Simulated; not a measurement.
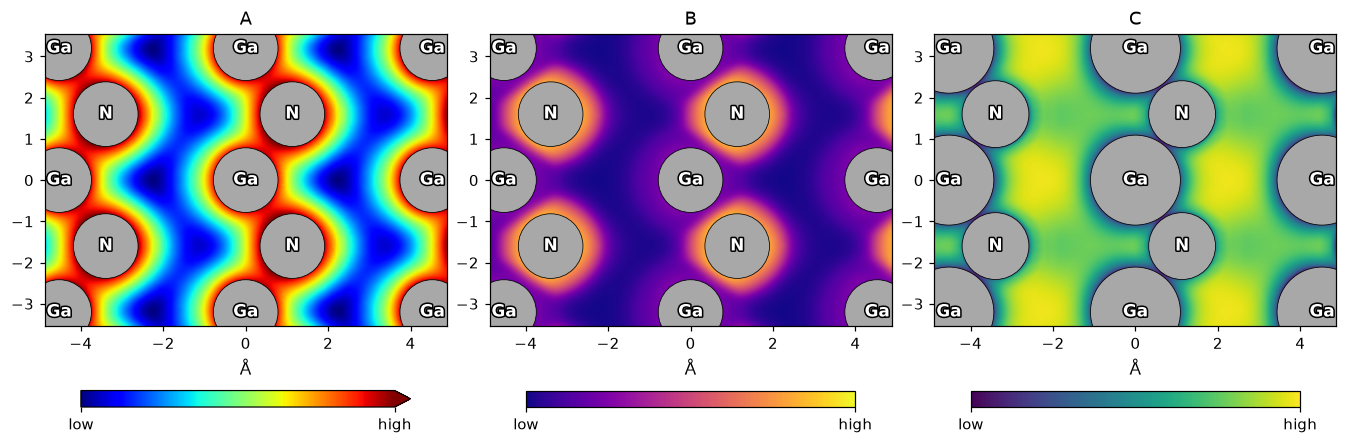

GaN: 3 fields on the (101) plane of the conventional cell, with unlabelled colour scales. Grey discs cover the atomic cores.

Space group F-43m; a cell that goes back to a database of computed crystals (as listed there, or changed since), not necessarily the ambient phase.

Computed with an electronic-structure code, Kohn-Sham DFT of a periodic cell, BLYP with D3(BJ), built-in PAW.

```
Ga N
1.0
     4.52697    0.00000    0.00000
     0.00000    0.00000   -4.52697
     0.00000    4.52697    0.00000
Ga N
4 4
Direct
  0.50000 0.50000 0.00000
  0.00000 0.50000 0.50000
  0.00000 0.00000 0.00000
  0.50000 0.00000 0.50000
  0.25000 0.75000 0.25000
  0.75000 0.75000 0.75000
  0.75000 0.25000 0.25000
  0.25000 0.25000 0.75000
```

Match the panels to the quantities (electron localisation function, electrostatic potential energy of an electron and valence pseudo-density).

Panel A: valence pseudo-density. Panel B: electron localisation function. Panel C: electrostatic potential energy of an electron (low next to the atoms, rising into the space between them).

The BLYP+D3(BJ) cell relaxation behind this (2 atoms in its input) took 5.5 s on 2 threads of Arm Neoverse V1, with a peak memory of 0.31 GiB. The command was `dft run input.yaml --threads 2 --pin off --max-ram 5120MiB --backend cpu --events-out ev --progress --plain --runs-dir out`. The host was shared, so the time is rough. The program was a development build.
